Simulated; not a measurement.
Mo: geometry relaxation (part 1 of 2)

The run: geometry relaxation of Mo (slab, 13 atoms in the cell). Method and program: DFT PBEsol, scalar-relativistic, plane waves, PAW, no spin polarisation.

The structure derives from an entry of the Crystallography Open Database. The input holds or restrains some coordinates. It belongs to a series of runs on one base structure; here: clean surface, atoms relaxed.

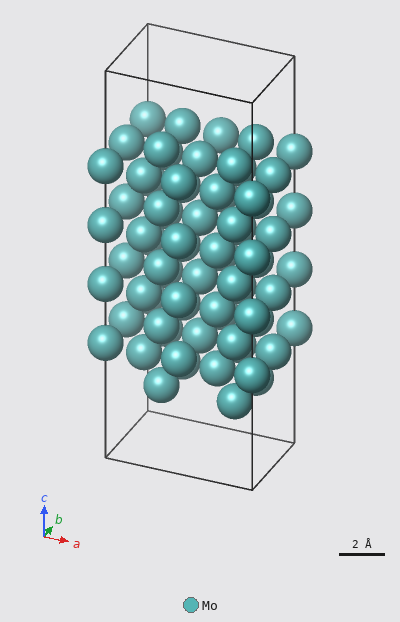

Figure 1. The starting structure (spheres-only view of the 2 × 2 repeat of the cell, with the vacuum cut short, seen slightly off an axis). An atom can appear more than once, as a periodic image.

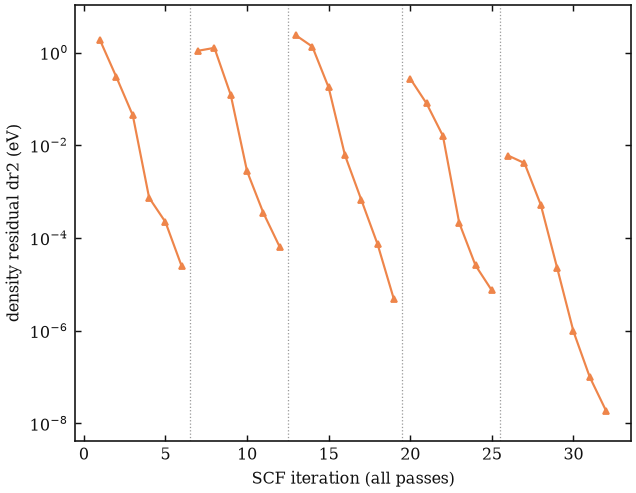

Figure 2. Convergence of the self-consistent field: density residual dr2 against the SCF iteration. The dotted lines part the SCF passes of the relaxation: geometry steps, rejected trials and re-solves on a re-selected basis. The 5 passes take 6 to 7 iterations each, 32 in all.

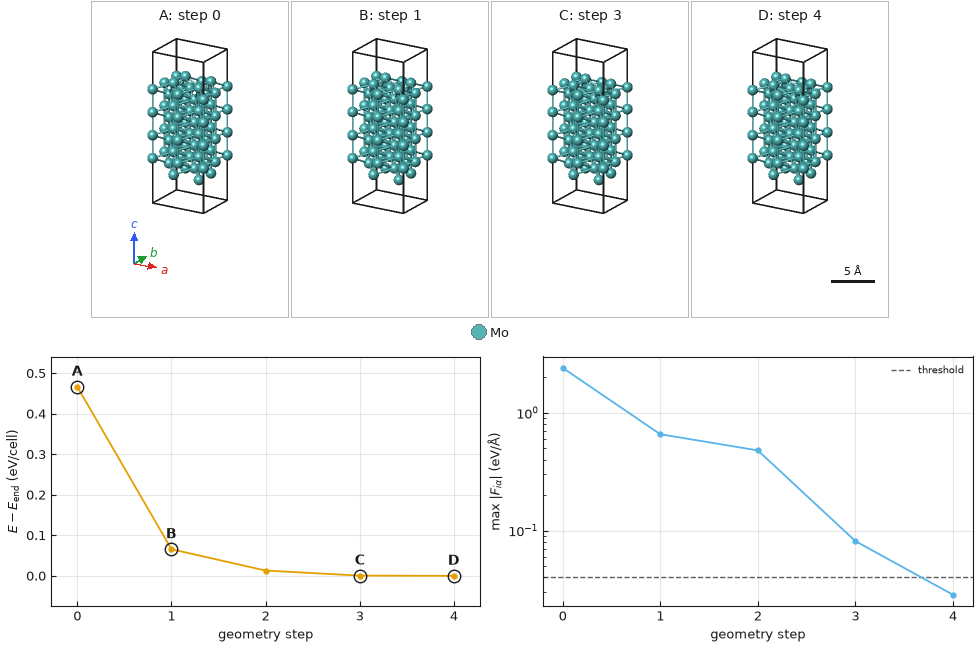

Figure 3. Frames of the restrained relaxation (ball-and-stick view of the 2 × 2 repeat of the cell, with the vacuum cut short, seen slightly off an axis) above the curves, on which the letters mark them (the first geometry is step 0 here and step 1 in the log).

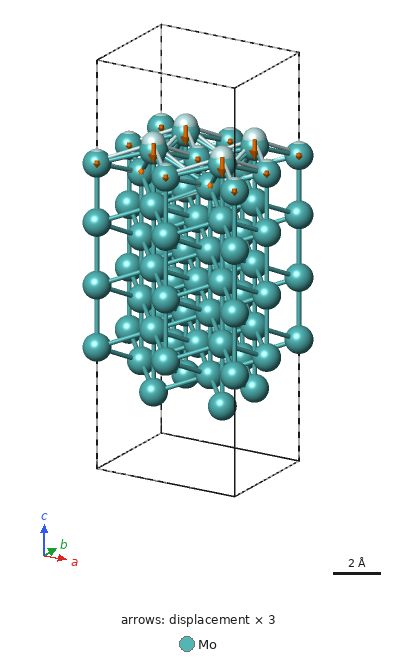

Figure 4. Start (faint) and end (solid) with the displacements as orange arrows, magnified 3 times (ball-and-stick view of the 2 × 2 repeat of the cell, with the vacuum cut short, seen slightly off an axis). Over 4 geometry steps the energy falls by 0.467 eV per cell of the calculation. Largest force component left free by the constraints: 2.4 eV/Å at the start, 0.029 eV/Å at the end. The largest move is that of Mo13, 0.30 Å. The cell stays as it was. Among the contacts that change: Mo10–Mo13 2.721 → 2.442 Å, Mo11–Mo13 3.142 → 2.932 Å, Mo9–Mo12 2.721 → 2.591 Å, Mo8–Mo11 2.721 → 2.821 Å. (Atoms are counted from 1 in the order of the input.)

The input that produced these results follows, with the program's output.

### Input
```yaml
crystal:
  lattice:
    - [4.44345901, 0.0, 0.0]
    - [-2.22172951, 3.84814839, 0.0]
    - [0.0, 0.0, 30.8842070626]
  atoms:
    - { symbol: Mo, position: [0.66666667, 0.33333333, 0.323790084] }
    - { symbol: Mo, position: [0.33333333, 0.66666667, 0.3531584034] }
    - { symbol: Mo, position: [0.0, 0.0, 0.3825267227] }
    - { symbol: Mo, position: [0.66666667, 0.33333333, 0.411895042] }
    - { symbol: Mo, position: [0.33333333, 0.66666667, 0.4412633613] }
    - { symbol: Mo, position: [0.0, 0.0, 0.4706316807] }
    - { symbol: Mo, position: [0.66666667, 0.33333333, 0.5] }
    - { symbol: Mo, position: [0.33333333, 0.66666667, 0.5293683193] }
    - { symbol: Mo, position: [0.0, 0.0, 0.5587366387] }
    - { symbol: Mo, position: [0.66666667, 0.33333333, 0.588104958] }
    - { symbol: Mo, position: [0.33333333, 0.66666667, 0.6174732773] }
    - { symbol: Mo, position: [0.0, 0.0, 0.6468415966] }
    - { symbol: Mo, position: [0.66666667, 0.33333333, 0.676209916] }
basis:
  ecutwfc: 420.0
  fft_grid_basis: typed
kpoints:
  mp_grid: { grid: [9, 9, 1] }
hamiltonian:
  xc: pbesol
  pseudopotentials: { kind: paw }
scf:
  occupations: { method: gaussian, width: 0.1 }
output:
  forces: true
  eigenvalues: true
efield:
  axis: 3
  dipole_correction: true
  ramp_width: 0.04
relax:
  adjacent_minimum: "off"
  f_tol: 0.04
  max_steps: 40
  constraints: [{ sites: [0, 1, 2, 3, 4, 5] }]
```

Launched with:
```bash
dft run input.yaml --threads 2 --pin off --max-ram 4423MiB --backend cpu --events-out ev --progress --plain --runs-dir out
```

### What the program printed
```
Engine: dft, aarch64-unknown-linux-gnu
Pseudopotentials: kind: paw
Pseudopotential: Mo, paw, valence charge 14, recommended cutoff 420 eV (normal), Mo.paw
Functional definition: PBEsol
  exchange = pbesol_x
  correlation = pbesol_c
Crystal: 13 atoms, lattice volume = 528.092 Å³
Basis set: ecut = 420 eV, 10381 PW (Γ), exchange–correlation on 60×60×432 points (8 copies of the dense FFT grid, shifted against one another)
Bands: 110, of which v1, the nominal top of the filled ones, is band 91 counted from 1 (90 counted from 0)
Symmetry: 6 space group operations
k-points: 12 of 81 (time reversal used)
Non-local potential: Mo, projectors of the file, l = 0: 3, l = 1: 2, l = 2: 2, l = 3: 1
PAW form: soft (Blöchl's): semilocal exchange-correlation on the pseudo side does not see the compensation charge
PAW frozen core: Mo, regenerated for the run's functional, and the local potential with it (the file was generated under x = pbe(κ = 0.804, μ = 0.2195149727645171), c = pbe(β = 0.06672455060314922))
PAW one-centre angular grid: Mo, 590 points (default); XC on 64 Gauss nodes
Initial density: superposition of atomic densities (neutral atoms: chi_scale 0, normalization atom), corrected by the library's trained network
Initial wavefunctions: pseudopotential atomic-orbital guess
Functional: x = pbesol(κ = 0.804, μ = 0.12345679012345678), c = pbesol(β = 0.046)
SCF iter   1: F=—  HF=-63659.135114 eV  |F-HF|=—  |Δ(HF+E_count)|=         —  Δρ=7.11e-3  dr2=1.82e0  ethr=1.77e-3  p=0.000 e·Å  D=3.33e-13 V/Å  ΔV_dip=-0.00 eV  dr2_dipole=2.23e-8  V_vac-E_F(+/−)=3.74/3.74 eV  ⟨swp⟩=8.9  Hψ=6366  notcnv=0
efield: sawtooth ramp at fractional position 0.9800 (placed from the atoms, in the widest stretch of the axis that holds none; the zero of the levels goes with the place), width 0.0400; the density the first Hamiltonian is built on has a dipole p = 0.000 e·Å; the dipole correction subtracts the counter field D = 3.33e-13 V/Å, which shifts the + side's vacuum level by -0.00 eV against the − side's; the planar-averaged density in the ramp window peaks in size at 2.6e-6 e/Å³
preconditioner: auto → LDOS  [metal: Δε(μ)=0.007 eV  Ē_g=3.849 eV  σ=0.100 eV  W_gap=0.04  n_scr=112 (ndim 8)  ℏωp=14.3 eV  f_vac=0.549  D(μ)=10.94/eV (n_scr^D=84)  β→1.0]
SCF iter   2: F=—  HF=-63659.104309 eV  |F-HF|=—  |Δ(HF+E_count)|=   3.08e-2  Δρ=4.91e-3  dr2=2.92e-1  ethr=9.98e-4  p=-0.000 e·Å  D=-2.60e-6 V/Å  ΔV_dip=0.00 eV  dr2_dipole=3.53e-8  V_vac-E_F(+/−)=3.72/3.72 eV  ⟨swp⟩=2.0  Hψ=1659  notcnv=0  defer=107
SCF iter   3: F=—  HF=-63659.079136 eV  |F-HF|=—  |Δ(HF+E_count)|=   2.52e-2  Δρ=1.93e-3  dr2=4.41e-2  ethr=1.61e-4  p=-0.000 e·Å  D=-1.18e-6 V/Å  ΔV_dip=0.00 eV  dr2_dipole=3.74e-10  V_vac-E_F(+/−)=3.72/3.72 eV  ⟨swp⟩=2.0  Hψ=1784  notcnv=0  defer=107
SCF iter   4: F=—  HF=-63659.075041 eV  |F-HF|=—  |Δ(HF+E_count)|=   4.10e-3  Δρ=2.21e-4  dr2=7.37e-4  ethr=2.43e-5  p=-0.000 e·Å  D=-8.93e-7 V/Å  ΔV_dip=0.00 eV  dr2_dipole=1.08e-9  V_vac-E_F(+/−)=3.72/3.72 eV  ⟨swp⟩=2.3  Hψ=1674  notcnv=0  defer=107
SCF iter   5: F=—  HF=-63659.076183 eV  |F-HF|=—  |Δ(HF+E_count)|=   1.14e-3  Δρ=1.31e-4  dr2=2.21e-4  ethr=4.05e-7  p=-0.000 e·Å  D=-3.87e-7 V/Å  ΔV_dip=0.00 eV  dr2_dipole=1.16e-10  V_vac-E_F(+/−)=3.72/3.72 eV  ⟨swp⟩=3.0  Hψ=2102  notcnv=0  defer=19
SCF iter   6: F=-63659.076166 eV  HF=-63659.076179 eV  |F-HF|=1.28e-5  |Δ(HF+E_count)|=   4.83e-6  Δρ=5.09e-5  dr2=2.43e-5  ethr=2.20e-8  p=-0.000 e·Å  D=-1.86e-7 V/Å  ΔV_dip=0.00 eV  dr2_dipole=5.96e-11  V_vac-E_F(+/−)=3.72/3.72 eV  ⟨swp⟩=12.4  Hψ=6633  notcnv=0
SCF 1 converged in 6 iterations: F = -63659.076166 eV  dr2 = 2.43e-5
  greatest PAW one-centre occupation: 0.999 electrons in one spin orbital (limit 2), on the Mo atom at site 1 (counted from 0), in its partial waves of l = 0
relax step   1: F+E_penalty+E_count = -63659.07616583 eV  Δ(F+E_penalty+E_count) = +0.000e0 eV  max|allowed force component| = 2.413e0 eV/Å  Δτ_max = 0.0000 Å  (6 SCF iters, dr2 threshold 4.00e-5 eV, accepted)
Initial density: handed on by an earlier stage of this run
Initial wavefunctions: those handed on with the density
iter 1 solved again at ethr=4.48e-4 eV; its pass at ethr=3.10e-3 eV (dr2=8.15e-1 eV) is discarded
SCF iter   1: F=—  HF=-63659.555380 eV  |F-HF|=—  |Δ(HF+E_count)|=         —  Δρ=9.42e-3  dr2=1.09e0  ethr=4.48e-4  p=-0.000 e·Å  D=-4.76e-8 V/Å  ΔV_dip=0.00 eV  dr2_dipole=1.50e-1  V_vac-E_F(+/−)=3.74/3.74 eV  ⟨swp⟩=1.5  Hψ=4044  notcnv=0  defer=122
efield: sawtooth ramp at fractional position 0.9800 (handed on by an earlier solve), width 0.0400; the density the first Hamiltonian is built on has a dipole p = -0.000 e·Å; the dipole correction subtracts the counter field D = -4.76e-8 V/Å, which shifts the + side's vacuum level by +0.00 eV against the − side's; the planar-averaged density in the ramp window peaks in size at 4.6e-6 e/Å³
eigensolver tolerance schedule calibrated: the retry pair's looser diagonalisation under-reported the residual by θ = 0.25 (0.30/decade); ethr = c·dr2/N_el runs at the constant in force after the calibration composes with the one it found (an armed cap, an earlier calibration), c = 1.1e-2
preconditioner: auto → LDOS  [metal: Δε(μ)=0.009 eV  Ē_g=3.912 eV  σ=0.100 eV  W_gap=0.05  n_scr=112 (ndim 8)  ℏωp=14.3 eV  f_vac=0.554  D(μ)=9.50/eV (n_scr^D=58)  β→1.0]
SCF iter   2: F=—  HF=-63659.580807 eV  |F-HF|=—  |Δ(HF+E_count)|=   2.54e-2  Δρ=8.68e-3  dr2=1.26e0  ethr=6.58e-5  p=-0.013 e·Å  D=-4.54e-3 V/Å  ΔV_dip=0.14 eV  dr2_dipole=4.06e-2  V_vac-E_F(+/−)=3.82/3.68 eV  ⟨swp⟩=3.9  Hψ=2787  notcnv=0  defer=122
SCF iter   3: F=—  HF=-63659.485312 eV  |F-HF|=—  |Δ(HF+E_count)|=   9.55e-2  Δρ=3.02e-3  dr2=1.22e-1  ethr=6.58e-5  p=-0.018 e·Å  D=-6.06e-3 V/Å  ΔV_dip=0.19 eV  dr2_dipole=8.91e-3  V_vac-E_F(+/−)=3.89/3.70 eV  ⟨swp⟩=2.9  Hψ=2384  notcnv=0  defer=119
SCF iter   4: F=—  HF=-63659.476898 eV  |F-HF|=—  |Δ(HF+E_count)|=   8.41e-3  Δρ=4.92e-4  dr2=2.76e-3  ethr=7.32e-6  p=-0.024 e·Å  D=-8.09e-3 V/Å  ΔV_dip=0.25 eV  dr2_dipole=1.93e-8  V_vac-E_F(+/−)=3.94/3.69 eV  ⟨swp⟩=3.2  Hψ=2702  notcnv=0  defer=111
SCF iter   5: F=—  HF=-63659.477044 eV  |F-HF|=—  |Δ(HF+E_count)|=   1.46e-4  Δρ=1.72e-4  dr2=3.47e-4  ethr=1.66e-7  p=-0.026 e·Å  D=-9.01e-3 V/Å  ΔV_dip=0.28 eV  dr2_dipole=2.54e-5  V_vac-E_F(+/−)=3.97/3.69 eV  ⟨swp⟩=3.0  Hψ=2691  notcnv=0  defer=111
SCF iter   6: F=-63659.477108 eV  HF=-63659.477129 eV  |F-HF|=2.09e-5  |Δ(HF+E_count)|=   8.49e-5  Δρ=7.14e-5  dr2=6.43e-5  ethr=6.02e-9  p=-0.029 e·Å  D=-9.79e-3 V/Å  ΔV_dip=0.30 eV  dr2_dipole=6.34e-7  V_vac-E_F(+/−)=3.99/3.68 eV  ⟨swp⟩=12.4  Hψ=7159  notcnv=0
SCF 2 converged in 6 iterations: F = -63659.477108 eV  dr2 = 6.43e-5
  greatest PAW one-centre occupation: 0.999 electrons in one spin orbital (limit 2), on the Mo atom at site 12 (counted from 0), in its partial waves of l = 0
relax step   2: F+E_penalty+E_count = -63659.47710775 eV  Δ(F+E_penalty+E_count) = -4.009e-1 eV  max|allowed force component| = 6.582e-1 eV/Å  Δτ_max = 0.1950 Å  (6 SCF iters, dr2 threshold 1.00e-4 eV, accepted)
iter 1 solved again at ethr=1.50e-3 eV; its pass at ethr=3.10e-3 eV (dr2=2.73e0 eV) is discarded
SCF iter   1: F=—  HF=-63659.668849 eV  |F-HF|=—  |Δ(HF+E_count)|=         —  Δρ=1.18e-2  dr2=2.34e0  ethr=1.50e-3  p=-0.029 e·Å  D=-9.79e-3 V/Å  ΔV_dip=0.30 eV  dr2_dipole=1.94e-1  V_vac-E_F(+/−)=4.00/3.70 eV  ⟨swp⟩=1.0  Hψ=4044  notcnv=0  defer=107
efield: sawtooth ramp at fractional position 0.9800 (handed on by an earlier solve), width 0.0400; the density the first Hamiltonian is built on has a dipole p = -0.029 e·Å; the dipole correction subtracts the counter field D = -9.79e-3 V/Å, which shifts the + side's vacuum level by +0.30 eV against the − side's; the planar-averaged density in the ramp window peaks in size at 6.6e-6 e/Å³
preconditioner: auto → LDOS  [metal: Δε(μ)=0.037 eV  Ē_g=3.972 eV  σ=0.100 eV  W_gap=0.20  n_scr=112 (ndim 8)  ℏωp=14.3 eV  f_vac=0.558  D(μ)=9.65/eV (n_scr^D=58)  β→1.0]
SCF iter   2: F=—  HF=-63659.624224 eV  |F-HF|=—  |Δ(HF+E_count)|=   4.46e-2  Δρ=7.65e-3  dr2=1.34e0  ethr=1.29e-3  p=-0.010 e·Å  D=-3.51e-3 V/Å  ΔV_dip=0.11 eV  dr2_dipole=5.42e-2  V_vac-E_F(+/−)=3.81/3.70 eV  ⟨swp⟩=3.8  Hψ=2155  notcnv=0  defer=107
SCF iter   3: F=—  HF=-63659.544190 eV  |F-HF|=—  |Δ(HF+E_count)|=   8.00e-2  Δρ=3.19e-3  dr2=1.76e-1  ethr=7.35e-4  p=-0.031 e·Å  D=-1.06e-2 V/Å  ΔV_dip=0.33 eV  dr2_dipole=6.51e-3  V_vac-E_F(+/−)=4.03/3.70 eV  ⟨swp⟩=2.8  Hψ=1852  notcnv=0  defer=107
SCF iter   4: F=—  HF=-63659.529113 eV  |F-HF|=—  |Δ(HF+E_count)|=   1.51e-2  Δρ=7.00e-4  dr2=6.09e-3  ethr=9.66e-5  p=-0.030 e·Å  D=-1.03e-2 V/Å  ΔV_dip=0.32 eV  dr2_dipole=7.57e-5  V_vac-E_F(+/−)=4.02/3.70 eV  ⟨swp⟩=2.2  Hψ=1893  notcnv=0  defer=108
SCF iter   5: F=—  HF=-63659.529723 eV  |F-HF|=—  |Δ(HF+E_count)|=   6.10e-4  Δρ=1.98e-4  dr2=6.66e-4  ethr=3.35e-6  p=-0.031 e·Å  D=-1.05e-2 V/Å  ΔV_dip=0.32 eV  dr2_dipole=8.91e-5  V_vac-E_F(+/−)=4.02/3.70 eV  ⟨swp⟩=2.6  Hψ=1855  notcnv=0  defer=108
SCF iter   6: F=—  HF=-63659.529712 eV  |F-HF|=—  |Δ(HF+E_count)|=   1.12e-5  Δρ=8.10e-5  dr2=7.30e-5  ethr=3.66e-7  p=-0.031 e·Å  D=-1.08e-2 V/Å  ΔV_dip=0.33 eV  dr2_dipole=1.44e-6  V_vac-E_F(+/−)=4.03/3.70 eV  ⟨swp⟩=2.6  Hψ=2058  notcnv=0  defer=108
SCF iter   7: F=-63659.529735 eV  HF=-63659.529735 eV  |F-HF|=8.22e-7  |Δ(HF+E_count)|=   2.35e-5  Δρ=2.15e-5  dr2=4.75e-6  ethr=1.49e-8  p=-0.032 e·Å  D=-1.10e-2 V/Å  ΔV_dip=0.34 eV  dr2_dipole=8.74e-7  V_vac-E_F(+/−)=4.03/3.70 eV  ⟨swp⟩=14.3  Hψ=6556  notcnv=0
SCF 3 converged in 7 iterations: F = -63659.529735 eV  dr2 = 4.75e-6
relax step   3: F+E_penalty+E_count = -63659.52973455 eV  Δ(F+E_penalty+E_count) = -5.263e-2 eV  max|allowed force component| = 4.799e-1 eV/Å  Δτ_max = 0.1525 Å  (7 SCF iters, dr2 threshold 2.71e-5 eV, accepted)
SCF iter   1: F=—  HF=-63659.554396 eV  |F-HF|=—  |Δ(HF+E_count)|=         —  Δρ=3.81e-3  dr2=2.73e-1  ethr=1.58e-3  p=-0.032 e·Å  D=-1.10e-2 V/Å  ΔV_dip=0.34 eV  dr2_dipole=2.90e-2  V_vac-E_F(+/−)=4.04/3.70 eV  ⟨swp⟩=2.7  Hψ=1927  notcnv=0  defer=110
efield: sawtooth ramp at fractional position 0.9800 (handed on by an earlier solve), width 0.0400; the density the first Hamiltonian is built on has a dipole p = -0.032 e·Å; the dipole correction subtracts the counter field D = -1.10e-2 V/Å, which shifts the + side's vacuum level by +0.34 eV against the − side's; the planar-averaged density in the ramp window peaks in size at 7.1e-6 e/Å³
preconditioner: auto → LDOS  [metal: Δε(μ)=0.021 eV  Ē_g=3.937 eV  σ=0.100 eV  W_gap=0.12  n_scr=112 (ndim 8)  ℏωp=14.3 eV  f_vac=0.556  D(μ)=10.10/eV (n_scr^D=72)  β→1.0]
SCF iter   2: F=—  HF=-63659.546824 eV  |F-HF|=—  |Δ(HF+E_count)|=   7.57e-3  Δρ=1.86e-3  dr2=7.97e-2  ethr=1.50e-4  p=-0.038 e·Å  D=-1.30e-2 V/Å  ΔV_dip=0.40 eV  dr2_dipole=1.43e-4  V_vac-E_F(+/−)=4.10/3.70 eV  ⟨swp⟩=1.8  Hψ=1587  notcnv=0  defer=113
SCF iter   3: F=—  HF=-63659.542247 eV  |F-HF|=—  |Δ(HF+E_count)|=   4.58e-3  Δρ=8.30e-4  dr2=1.60e-2  ethr=4.38e-5  p=-0.034 e·Å  D=-1.16e-2 V/Å  ΔV_dip=0.36 eV  dr2_dipole=1.96e-3  V_vac-E_F(+/−)=4.05/3.69 eV  ⟨swp⟩=2.2  Hψ=1687  notcnv=0  defer=113
SCF iter   4: F=—  HF=-63659.542285 eV  |F-HF|=—  |Δ(HF+E_count)|=   3.78e-5  Δρ=1.34e-4  dr2=2.12e-4  ethr=8.79e-6  p=-0.035 e·Å  D=-1.20e-2 V/Å  ΔV_dip=0.37 eV  dr2_dipole=6.77e-6  V_vac-E_F(+/−)=4.06/3.69 eV  ⟨swp⟩=2.0  Hψ=1776  notcnv=0  defer=111
SCF iter   5: F=—  HF=-63659.542214 eV  |F-HF|=—  |Δ(HF+E_count)|=   7.06e-5  Δρ=4.74e-5  dr2=2.56e-5  ethr=1.16e-7  p=-0.035 e·Å  D=-1.19e-2 V/Å  ΔV_dip=0.37 eV  dr2_dipole=1.06e-6  V_vac-E_F(+/−)=4.06/3.69 eV  ⟨swp⟩=3.0  Hψ=2599  notcnv=0  defer=111
SCF iter   6: F=-63659.542209 eV  HF=-63659.542215 eV  |F-HF|=6.23e-6  |Δ(HF+E_count)|=   9.15e-7  Δρ=1.95e-5  dr2=7.38e-6  ethr=9.42e-9  p=-0.035 e·Å  D=-1.19e-2 V/Å  ΔV_dip=0.37 eV  dr2_dipole=1.21e-6  V_vac-E_F(+/−)=4.06/3.69 eV  ⟨swp⟩=12.0  Hψ=5766  notcnv=0
SCF 4 converged in 6 iterations: F = -63659.542209 eV  dr2 = 7.38e-6
relax step   4: F+E_penalty+E_count = -63659.54220898 eV  Δ(F+E_penalty+E_count) = -1.247e-2 eV  max|allowed force component| = 8.137e-2 eV/Å  Δτ_max = 0.0605 Å  (6 SCF iters, dr2 threshold 1.71e-5 eV, accepted)
```

Time and hardware: the PBEsol relaxation behind this (13 atoms in its input) took 7.3 min of wall time on 2 threads of Arm Neoverse N1, with a peak memory of 1.2 GiB. The host was shared, and the program was a development build.
